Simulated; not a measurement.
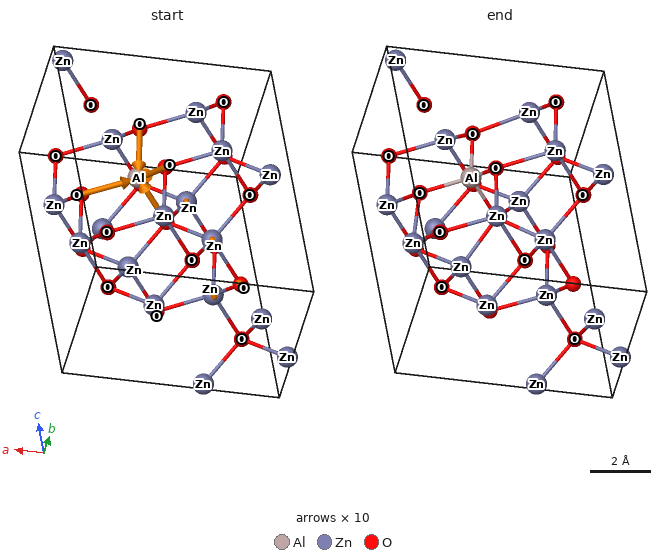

The structure of a defect cell of composition AlZn₁₇O₁₈ before (left) and after (right) a relaxation, at one scale. The orange arrows give the displacements, 10 times their true length.

Style: ball-and-stick. Shown: the cell of the calculation (origin shifted), from a free direction.

Level of theory: DFT PBE, scalar-relativistic, plane waves, PAW. (plane-wave cutoff 420 eV; k-point mesh 2 × 2 × 2; occupations gaussian; smearing width 0.02 eV; mesh shifted by (0.5, 0.5, 0.5); collinear spin; atoms relaxed in a fixed cell; force threshold 0.03 eV/Å; at most 40 steps)

Describe what moved and what it gained.

Answer. Over 4 accepted moves (5 points after the start) the energy falls by 1.129 eV per cell of the calculation. Largest force component: 2.5 eV/Å at the start, 0.011 eV/Å at the end. 1 step only repeated the SCF at the same geometry. The largest move is that of an O atom, 0.19 Å along [1 1 1]. By element the largest moves are O 0.19 Å, Zn 0.02 Å. Al stays in place. The cell stays as it was. Some distances before and after: Al–O 2.007 → 1.814 Å, O–Zn 1.999 → 2.079 Å, O–Zn 2.007 → 1.992 Å, O–Zn 2.007 → 2.016 Å. Bond angles that change, for instance: Zn–O–Zn 110.3° → 105.0°, Zn–O–Zn 108.7° → 103.8°, Al–O–Zn 110.3° → 114.9°.

Limits of the set-up: the k-point mesh is coarse for a cell with partly filled bands; the periodic images lie only 7.8 Å apart, so the values are limited by the cell's size.

The PBE relaxation behind this (36 atoms in its input) took 85 s on 8 threads of Arm Neoverse V1, with a peak memory of 1.9 GiB. Launch command: `dft run input.yaml --threads 8 --pin off --max-ram 16384MiB --backend cpu --events-out ev --progress --plain --runs-dir out`. The host was shared with other jobs. The program was a development build.
